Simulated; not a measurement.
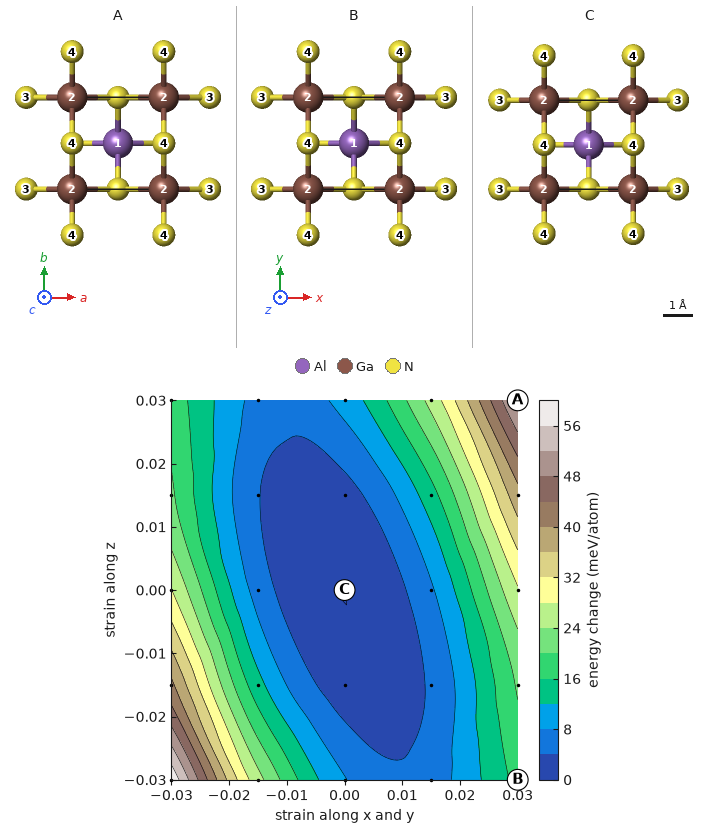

Solid AlGaN2 (P-4m2): the cell is strained equally along x and y and separately along z, with the atoms kept at their fractional coordinates. x, y and z are the Cartesian axes of the input. The map is interpolated between the computed points (dots). The lettered frames are marked on it. A ball-and-stick model of the cell of the calculation, seen along the c axis.

Method: DFT r2SCAN, scalar-relativistic, plane waves, PAW. Set-up: plane-wave cutoff 500 eV; k-point mesh 8 × 8 × 6; occupations gaussian; smearing width 0.05 eV; no spin polarisation. Energies (free energies at the smearing named) are counted from the cell as listed in its source, which wasn't relaxed.

> Describe the energy landscape.

In pairs of (strain along x and y; strain along z): the lowest computed point lies at (0.000, 0.000) (0.0 meV/atom), the highest at (−0.030, −0.030) (59.0 meV/atom). The valley is tilted: raising the in-plane strain is made harder by raising the strain along z. Over the ranges scanned the energy rises more along the first axis, the in-plane strain. The pressure runs from −15.3 GPa at (0.030, 0.030) to 21.9 GPa at (−0.030, −0.030). The frames lie at A (0.030, 0.030): 53.2 meV/atom, B (0.030, −0.030): 17.2 meV/atom, C (0.000, 0.000): 0.0 meV/atom.

Run times: 25 of the runs behind this (r2SCAN single point; inputs of 4 atoms) took 4.9 to 26 s of wall time each (median 19 s), on one thread of Intel Xeon 6975P-C (Granite Rapids) or Intel Xeon at 2.5 GHz (Skylake/Cascade Lake). Launch command: `dft run input.yaml --threads 1 --pin off --max-ram 2560MiB --backend cpu --events-out ev --progress --plain --runs-dir out`. The hosts were shared with other jobs. The program was a development build.
